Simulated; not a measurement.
Band-structure calculation of KAgSe

- system: KAgSe (P4/nmm, 6 atoms in the cell)
- method: DFT r2SCAN, scalar-relativistic, plane waves, PAW, no spin polarisation

The structure derives from an entry of the Crystallography Open Database.

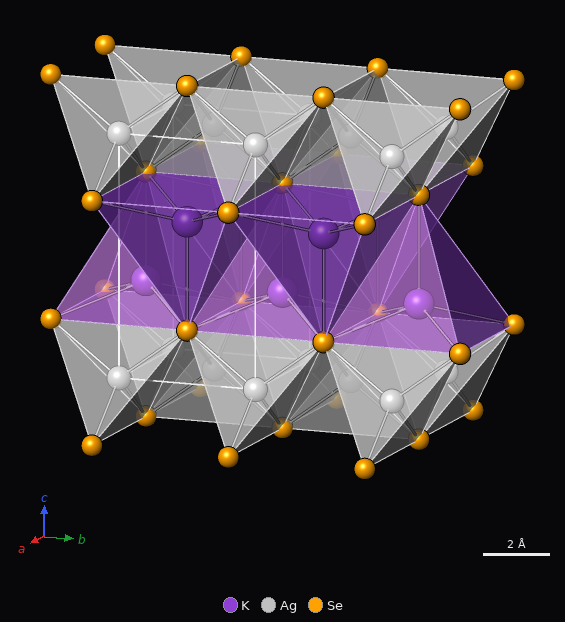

Fig. 1: The input geometry (polyhedral view of the cell of the calculation, repeated 1 × 2 × 1, seen slightly off an axis; polyhedra are completed across the faces of the cell).

The input
```yaml
crystal:
  lattice:
    - [4.5086100418, 0.0, 0.0]
    - [0.0, 4.5086100418, 0.0]
    - [0.0, 0.0, 7.6912035942]
  atoms:
    - { symbol: K, position: [0.0, 0.5, 0.6617445096] }
    - { symbol: K, position: [0.5, 0.0, 0.3382554904] }
    - { symbol: Ag, position: [0.0, 0.0, 0.0] }
    - { symbol: Ag, position: [0.5, 0.5, 0.0] }
    - { symbol: Se, position: [0.0, 0.5, 0.2171072586] }
    - { symbol: Se, position: [0.5, 0.0, 0.7828927414] }
basis:
  ecutwfc: 500
kpoints:
  mp_grid: { grid: [6, 6, 4] }
  band_path:
    path:
      - [[0.0, 0.0, 0.0], [0.0, 0.5, 0.0], [0.5, 0.5, 0.0], [0.0, 0.0, 0.0], [0.0, 0.0, 0.5], [0.0, 0.5, 0.5], [0.5, 0.5, 0.5], [0.0, 0.0, 0.5]]
      - [[0.0, 0.5, 0.0], [0.0, 0.5, 0.5]]
      - [[0.5, 0.5, 0.0], [0.5, 0.5, 0.5]]
    npoints: 14
hamiltonian:
  xc: r2scan
scf:
  occupations: { method: gaussian, width: 0.02 }
  n_extra_bands: 15
output:
  forces: true
  stress: true
  eigenvalues: true
  populations: true
  dos: { projected: true, de: 0.02, nscf_kmesh: { grid: [9, 9, 6] } }
  bader: true
  write_density: true
  write_potential: true
  elf: true
  volumetric_format: npy
```

Run on 1 thread of Arm Neoverse V2, 24 GiB of memory available, shared host.

Command:
```bash
dft run input.yaml --threads 1 --pin off --max-ram 2560MiB --backend cpu --events-out ev --progress --plain --runs-dir out
```

The program's output
```
scf.n_extra_bands = 15 over 44 filled bands (N_el = 88.0): the run solves 59 bands
Engine: dft, aarch64-unknown-linux-gnu
Pseudopotentials: kind: paw
Pseudopotential: K, paw, valence charge 9, recommended cutoff 500 eV (meta_gga), K.paw
Pseudopotential: Ag, paw, valence charge 19, recommended cutoff 500 eV (meta_gga), Ag.paw
Pseudopotential: Se, paw, valence charge 16, recommended cutoff 500 eV (meta_gga), Se.paw
Functional definition: r2SCAN
  parameter k0 = 0.174
  parameter k1 = 0.065
  parameter a1 = 4.9479
  exchange = r2scan_x(k0 = k0, k1 = k1, a1 = a1)
  correlation = r2scan_c
Crystal: 6 atoms, lattice volume = 156.343 Å³
Basis set: ecut = 500 eV, 3969 PW (Γ), exchange–correlation on 144×144×240 points (64 copies of the dense FFT grid, shifted against one another)
Bands: 59, of which v1, the nominal top of the filled ones, is band 44 counted from 1 (43 counted from 0)
Symmetry: 16 space group operations
Space group: P4/nmm (ITA 129), of the structure as read, at distance tolerance 5.4e-5 Å
k-points: 30 of 144
Non-local potential: K, projectors of the file, l = 0: 3, l = 1: 2, l = 2: 2
Non-local potential: Ag, projectors of the file, l = 0: 3, l = 1: 2, l = 2: 2, l = 3: 1
Non-local potential: Se, projectors of the file, l = 0: 2, l = 1: 2, l = 2: 3, l = 3: 1
PAW form: soft (Blöchl's): semilocal exchange-correlation on the pseudo side does not see the compensation charge
PAW frozen core: K, regenerated for the run's functional (the file was generated under x = pbe(κ = 0.804, μ = 0.2195149727645171), c = pbe(β = 0.06672455060314922))
PAW frozen core: Ag, regenerated for the run's functional (the file was generated under x = pbe(κ = 0.804, μ = 0.2195149727645171), c = pbe(β = 0.06672455060314922))
PAW frozen core: Se, regenerated for the run's functional (the file was generated under x = pbe(κ = 0.804, μ = 0.2195149727645171), c = pbe(β = 0.06672455060314922))
PAW one-centre angular grid: K, 302 points (default); XC on 160 Gauss nodes
PAW one-centre angular grid: Ag, 590 points (default); XC on 160 Gauss nodes
PAW one-centre angular grid: Se, 590 points (default); XC on 160 Gauss nodes
Initial density: superposition of atomic densities (neutral atoms: chi_scale 0, normalization atom), corrected by the library's trained network
Initial wavefunctions: pseudopotential atomic-orbital guess
Functional: x = r2scan, c = r2scan; τ floored in thin density (d = 2e-4 eV/Å³)
SCF iter   1: F=—  HF=-29253.903607 eV  |F-HF|=—  |Δ(HF+E_count)|=         —  Δρ=6.81e-3  dr2=7.52e-2  dr2_τ=1.17e-2  ethr=1.77e-3  ⟨swp⟩=6.5  Hψ=6912  notcnv=0  defer=83
preconditioner: auto → Resta (q_TF=auto, 2.479 Å⁻¹)  ε∞=3.5  [insulator: Δε(μ)=1.016 eV  Ē_g=13.073 eV  σ=0.020 eV  W_gap=1.00  n_scr=38 (ndim 8)  ℏωp=20.6 eV  f_vac=0.126  D(μ)=0.00/eV (n_scr^D=0)  ε∞_Penn≈3.5]
SCF iter   2: F=—  HF=-29253.918762 eV  |F-HF|=—  |Δ(HF+E_count)|=   1.52e-2  Δρ=3.12e-3  dr2=1.10e-2  dr2_τ=1.57e-3  ethr=8.54e-5  ⟨swp⟩=2.6  Hψ=2772  notcnv=0  defer=279
SCF iter   3: F=—  HF=-29253.918983 eV  |F-HF|=—  |Δ(HF+E_count)|=   2.21e-4  Δρ=1.23e-3  dr2=2.26e-3  dr2_τ=7.65e-5  ethr=1.25e-5  ⟨swp⟩=2.0  Hψ=1818  notcnv=0  defer=279
SCF iter   4: F=—  HF=-29253.918990 eV  |F-HF|=—  |Δ(HF+E_count)|=   6.38e-6  Δρ=2.46e-4  dr2=8.24e-5  dr2_τ=4.70e-6  ethr=2.57e-6  ⟨swp⟩=2.0  Hψ=2196  notcnv=0  defer=279
SCF iter   5: F=—  HF=-29253.919052 eV  |F-HF|=—  |Δ(HF+E_count)|=   6.21e-5  Δρ=5.09e-5  dr2=4.30e-6  dr2_τ=3.33e-7  ethr=9.36e-8  ⟨swp⟩=2.0  Hψ=2171  notcnv=0  defer=279
SCF iter   6: F=—  HF=-29253.919052 eV  |F-HF|=—  |Δ(HF+E_count)|=   1.08e-7  Δρ=1.74e-5  dr2=6.39e-7  dr2_τ=4.88e-8  ethr=4.88e-9  ⟨swp⟩=2.0  Hψ=2571  notcnv=0  defer=279
SCF iter   7: F=-29253.919052 eV  HF=-29253.919052 eV  |F-HF|=3.00e-8  |Δ(HF+E_count)|=   1.02e-7  Δρ=5.40e-6  dr2=5.92e-8  dr2_τ=4.10e-9  ethr=1.14e-10  ⟨swp⟩=15.2  Hψ=13761  notcnv=0
SCF 1 converged in 7 iterations: F = -29253.919052 eV  dr2 = 5.92e-8
  greatest PAW one-centre occupation: 1.002 electrons in one spin orbital (limit 2), on the Ag atom at site 3 (counted from 0), in its partial waves of l = 1
```

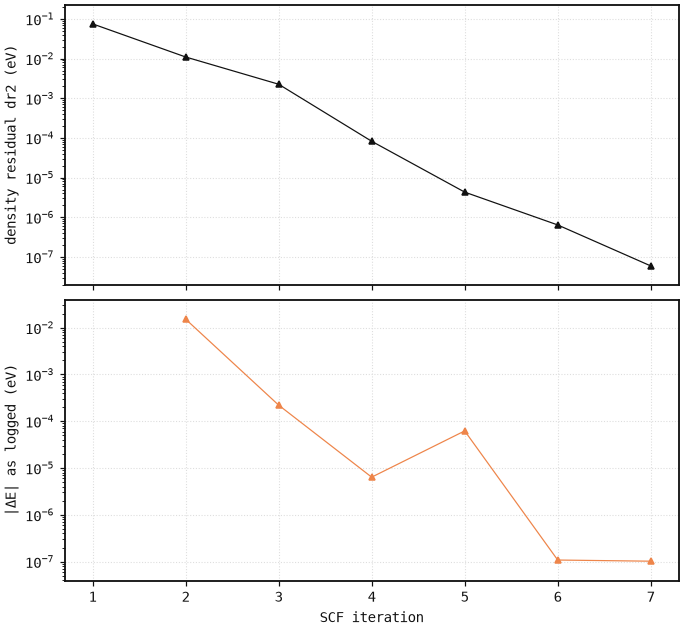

Fig. 2: Convergence of the self-consistent field: density residual dr2 and size of the energy change against the SCF iteration. The residual falls at every step.

```
NSCF: frozen V_eff on 129 k-points
NSCF: frozen V_eff on 60 k-points
SCF converged after 7 iterations
Free energy (F): -29253.919052 eV
Harris-Foulkes:  -29253.919052 eV  (|F-HF|=3.00e-8)
Internal energy: -29253.919052 eV  (E = F + TS)
E sigma→0 (E₀):  -29253.919052 eV
Fermi energy:    8.191282 eV
--- Per-component energies (eV) ---
  E_band       = -1751.746544
  E_kinetic    = 1804.613186
  E_local      = -14870.264634  (includes V_loc(G=0)·N_el)
  E_nonlocal   = -998.094723
  E_hartree    = 6924.443262
  E_xc         = -820.878307
  E_vxc        = -1108.870735  (∫ρ·V_xc dr)
  E_paw        = -13275.248459  (= ΣΔE_a)
  E_vpaw       = -498.303384  (= ΣTr[D̂ρ^β])
  E_aug_tail   = -0.000298  (compensation charges beyond the density's cutoff)
  E_vtau       = 70.287510  (kinetic-family band-sum trace: ∫τ·v_τ [+ j·A + Jᵃ·Aᵃ] dr)
  E_ewald      = -8013.548546
  E_core_change = -4.940532  (= ΣΔE_core)
  E_smearing   = -0.000000  (= −TS)
  E_closure    = -0.000000  (closes the sum)
  Σ components = -29253.919052   (vs F -29253.919052, Δ=0.00e0)
--- Forces (eV/Å), atoms counted from 1 ---
  atom   1  K      0.00000000     0.00000000     0.00129737
  atom   2  K      0.00000000     0.00000000    -0.00129737
  atom   3  Ag     0.00000000     0.00000000    -0.00000000
  atom   4  Ag     0.00000000     0.00000000     0.00000000
  atom   5  Se     0.00000000     0.00000000    -0.00012045
  atom   6  Se     0.00000000     0.00000000     0.00012045
  max |Σ_I F_I| component: 5.42e-18 eV/Å
--- Stress (GPa, compression-positive) ---
       -0.003446       0.000000       0.000000
        0.000000      -0.003446       0.000000
        0.000000       0.000000      -0.000505
  P = ⅓ Tr σ = -0.0025 GPa (-0.025 kbar)
--- Band table (eV; the first three rows and the last of 30) ---
  k-point 0: bands = ["-85.5624", "-85.5598", "-48.2246", "-48.2246", "-48.2181", "-48.2137", "-48.2004", "-48.2004", "-39.7356", "-39.7356", "-39.7302", "-39.7302", "-39.7302", "-39.7302", "-39.7092", "-39.7091", "-39.7091", "-39.7091", "-23.6307", "-23.6106", "-6.4745", "-6.4199", "-6.3914", "-6.3914", "-6.3167", "-6.3167", "-4.8791", "-4.5550", "3.0467", "3.1994", "3.3250", "3.3250", "3.5075", "4.2143", "4.2143", "4.5311", "4.8389", "5.1251", "5.2768", "6.3205", "6.3205", "7.1188", "7.7213", "7.7213", "8.6610", "10.8161", "11.6934", "12.1597", "12.9630", "12.9630", "13.3797", "14.1631", "14.8024", "14.9289", "15.2667", "15.5347", "16.1365", "16.1365", "16.1526"]
  k-point 1: bands = ["-85.5624", "-85.5598", "-48.2246", "-48.2246", "-48.2182", "-48.2137", "-48.2004", "-48.2004", "-39.7356", "-39.7356", "-39.7302", "-39.7302", "-39.7302", "-39.7302", "-39.7092", "-39.7091", "-39.7091", "-39.7091", "-23.6306", "-23.6107", "-6.4740", "-6.4361", "-6.3918", "-6.3918", "-6.3162", "-6.3162", "-4.8214", "-4.5865", "3.0387", "3.1496", "3.3289", "3.3289", "3.5076", "4.2149", "4.2149", "4.5330", "4.8389", "5.1191", "5.2768", "6.3072", "6.3072", "6.9206", "7.7086", "7.7086", "9.2452", "10.9192", "11.4746", "11.7735", "13.2034", "13.2802", "13.2802", "14.7574", "14.8731", "15.2549", "15.3428", "15.3428", "15.3942", "15.5955", "16.4955"]
  k-point 2: bands = ["-85.5624", "-85.5598", "-48.2246", "-48.2246", "-48.2182", "-48.2137", "-48.2004", "-48.2004", "-39.7356", "-39.7356", "-39.7302", "-39.7302", "-39.7302", "-39.7302", "-39.7092", "-39.7091", "-39.7091", "-39.7091", "-23.6305", "-23.6108", "-6.4691", "-6.4565", "-6.3922", "-6.3922", "-6.3158", "-6.3158", "-4.7303", "-4.6518", "3.0560", "3.0750", "3.3328", "3.3328", "3.5076", "4.2156", "4.2156", "4.5349", "4.8389", "5.1088", "5.2768", "6.2940", "6.2940", "6.7965", "7.6962", "7.6962", "9.9991", "10.9544", "11.1941", "11.2966", "13.1867", "14.0005", "14.0005", "14.3333", "14.3333", "14.7181", "15.5407", "15.6311", "15.6510", "16.1090", "16.3974"]
  k-point 29: bands = ["-85.5611", "-85.5611", "-48.2270", "-48.2270", "-48.2159", "-48.2159", "-48.1984", "-48.1984", "-39.7355", "-39.7355", "-39.7303", "-39.7303", "-39.7302", "-39.7302", "-39.7091", "-39.7091", "-39.7091", "-39.7091", "-23.6151", "-23.6151", "-6.4709", "-6.4709", "-6.4117", "-6.4117", "-6.3636", "-6.3636", "-4.5462", "-4.5462", "3.2085", "3.2085", "3.9652", "3.9652", "4.0468", "4.0468", "4.0628", "4.0628", "4.6128", "4.6128", "5.6357", "5.6357", "5.8552", "5.8552", "5.9676", "5.9676", "11.8312", "11.8312", "12.3109", "12.3109", "12.4446", "12.4446", "14.3828", "14.3828", "16.2377", "16.2377", "16.7517", "16.7517", "16.7700", "16.7700", "16.8078"]
--- Löwdin populations: 6 sites ---
  site symbol       q [e]
     0      K      8.2932
     1      K      8.2932
     2     Ag     18.5163
     3     Ag     18.5163
     4     Se     17.0089
     5     Se     17.0089
  spilling = 0.004126 (of n_electrons = 88.000000)
--- Bader charges: 6 sites ---
  site symbol  charge [e]  shift [e]
     0      K      0.7796     0.0000
     1      K      0.7796     0.0000
     2     Ag      0.2419     0.0003
     3     Ag      0.2419     0.0003
     4     Se     -1.0214     0.0003
     5     Se     -1.0214     0.0003
  estimated error of the sums over rays = 3.4e-4 e
```

File bader_charges.tsv
```
# site	symbol	x_ang	y_ang	z_ang	partial_charge_e	electrons	volume_ang3	relative_density_drop	shared_charge_e	partial_wave_shift_e
# quadrature_error_electrons = 3.4e-4
0	K	0.0000	2.2543	5.0896	0.77956	18.22044	21.97	-	0.77956	0.00000
1	K	2.2543	0.0000	2.6016	0.77956	18.22044	21.97	-	0.77956	0.00000
2	Ag	0.0000	0.0000	0.0000	0.24188	46.75812	20.54	-	0.24188	0.00027
3	Ag	2.2543	2.2543	0.0000	0.24189	46.75811	20.54	-	0.24189	0.00027
4	Se	0.0000	2.2543	1.6698	-1.02143	35.02143	35.66	-	-1.02143	0.00027
5	Se	2.2543	0.0000	6.0214	-1.02145	35.02145	35.66	-	-1.02145	0.00027
```

File populations.tsv
```
# site	symbol	l	j	q
# orbitals = lowdin
# n_electrons = 88.000000
# spilling = 0.004126
0	K	0_3S	-	1.988131
0	K	0_4S	-	0.317181
0	K	1_3P	-	5.987863
1	K	0_3S	-	1.988131
1	K	0_4S	-	0.317181
1	K	1_3P	-	5.987863
2	Ag	0_4S	-	1.991841
2	Ag	0_5S	-	0.591915
2	Ag	1_4P	-	5.997912
2	Ag	2_4D	-	9.934675
3	Ag	0_4S	-	1.991841
3	Ag	0_5S	-	0.591915
3	Ag	1_4P	-	5.997912
3	Ag	2_4D	-	9.934675
4	Se	0_4S	-	1.847777
4	Se	1_4P	-	5.161551
4	Se	2_3D	-	9.999602
5	Se	0_4S	-	1.847777
5	Se	1_4P	-	5.161551
5	Se	2_3D	-	9.999602
```

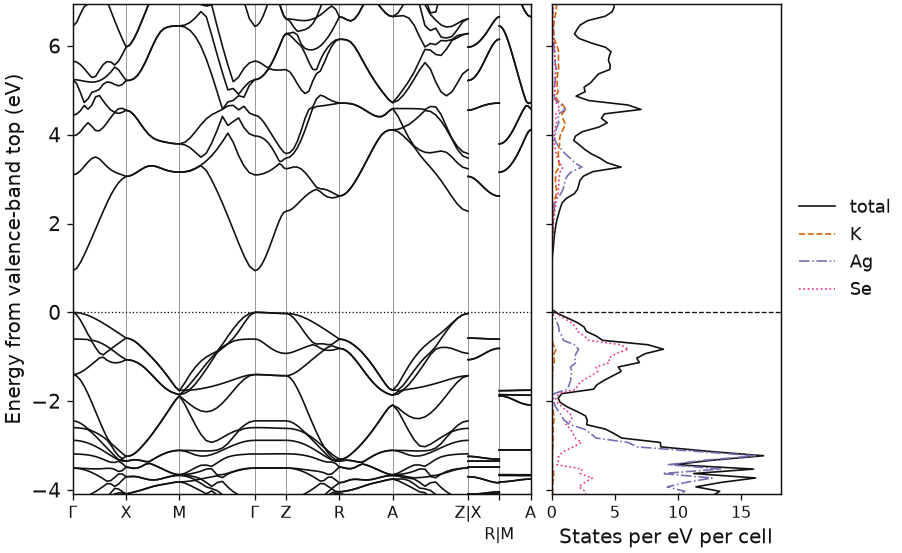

Fig. 3: Band structure along Γ–X–M–Γ–Z–R–A–Z|X–R|M–A and density of states (projected on Löwdin-orthogonalised atomic shells), with energies from the valence-band top. There is a gap of 0.94 eV on this path, direct, at Γ.

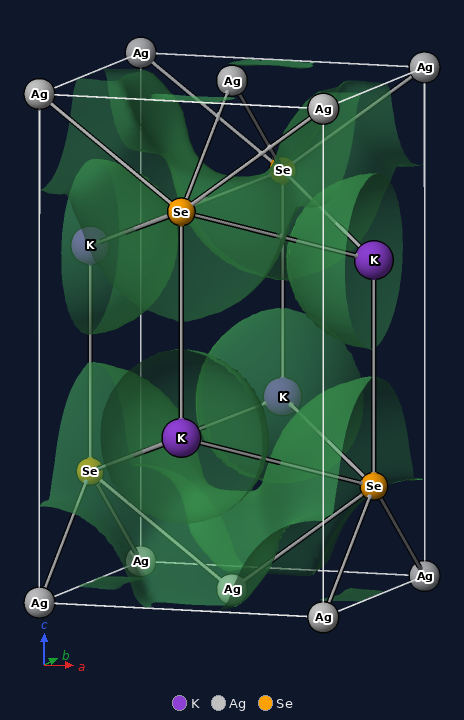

Fig. 4: Isosurface of the valence pseudo-density at 0.1 e/Å³ (green), seen slightly off an axis. Sticks mark near contacts. The outline is the cell set on symmetry axes. At this value the density is joined into sheets; it holds about 95 % of the electrons treated as valence (semicore included). It is pinched off along the K–Se (3.32 Å) and K–Se (3.42 Å) contacts. On the grid the lowest density along these lines, outside the cores, is 0.27 e/Å³ (Ag–Se, 2.81 Å), 0.08 e/Å³ (K–Se, 3.32 Å) and 0.06 e/Å³ (K–Se, 3.42 Å). The plotted fields are those of the smooth pseudo-waves, so they aren't physical inside the PAW spheres.

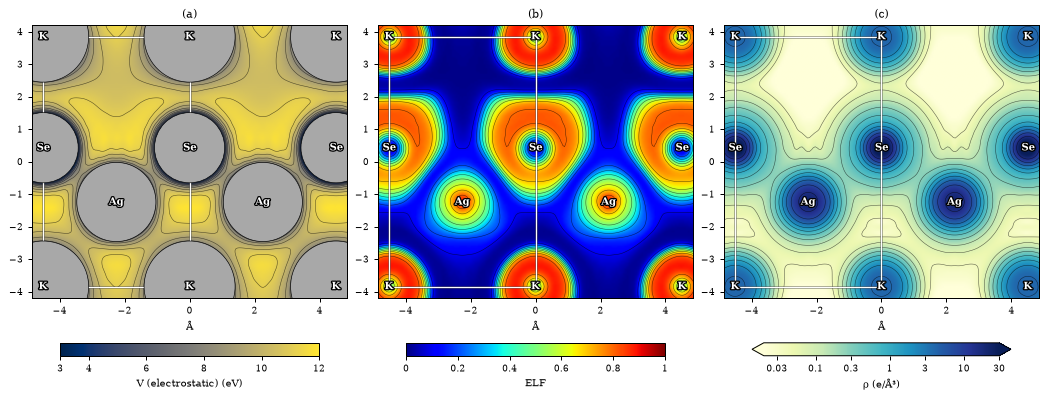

Fig. 5: (a) electrostatic potential energy of an electron; (b) electron localisation function; (c) valence pseudo-density on the (100) plane of the conventional cell. Grey discs, where drawn, cover atomic cores. The plane passes through K, Ag and Se nuclei. Ag–Se (2.81 Å): the density is about 0.27 e/Å³ at the midpoint; the ELF peaks at about 0.80 in the valence shell of Se, 0.8 Å from its nucleus, and drops to about 0.10 between the two atoms. Away from the nuclei the density in this plane falls to 0.007 e/Å³ at its lowest. The strong features right at K and Ag lie inside the PAW spheres (semicore, d or f shells) and say nothing about bonding. Outside the cores the potential energy rises away from the atoms and is highest about 1.9 Å from the nearest atoms; outside the discs it spans about 8 eV, and its zero is arbitrary.

Summary

| quantity | value |
| --- | --- |
| outcome | converged |
| space group (tolerance 0.01 Å) | P4/nmm (129) |
| electrons treated | 88 |
| free energy | −29253.9191 eV |
| Fermi energy | 8.191 eV |
| gap on the k-point mesh | 0.94 eV |
| gap on the band path | 0.94 eV |
| pressure | 0.00 GPa |
| largest force (length of the vector) | 0.001 eV/Å |
| wall time | 2.3 min |
| peak memory | 1.2 GiB |
